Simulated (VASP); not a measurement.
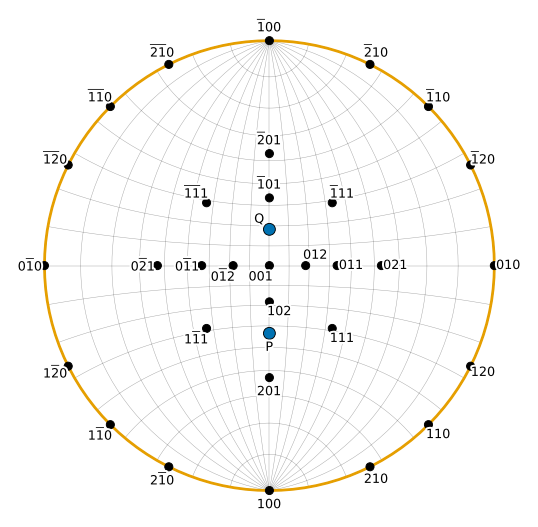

Crystal: BaFe2S4, a cell listed in the Materials Project, as set up for an electronic-structure calculation. Stereographic projection of plane normals (upper hemisphere) centred on (0 0 1). Geometry calculated from the standardised cell; symmetry tolerance 0.002 Å.

a = 7.876 Å, b = 7.876 Å, c = 5.215 Å, α = 90.00°, β = 90.00°, γ = 90.00°.

Q: Index the poles marked P, Q.

A: P is (1 0 1), 33.5° from the centre; Q is (−1 0 2), 18.3° from the centre.

Q: Which zone does the coloured great circle trace?

A: The zone [0 0 1]: its poles satisfy l = 0.

Q: What is the angle between the normals of (1 0 0) and (0 2 1), and what are their d_hkl = 1/|g|?

A: 90.0°; d = 7.876 Å and 3.143 Å.

Run time: the PBE single point behind this (7 atoms in its input) took 12 min on one MPI rank of Intel Xeon Platinum 8488C (Sapphire Rapids). The command was `mpirun -np 1 vasp_std > vasp.out`. The host was shared with other jobs.
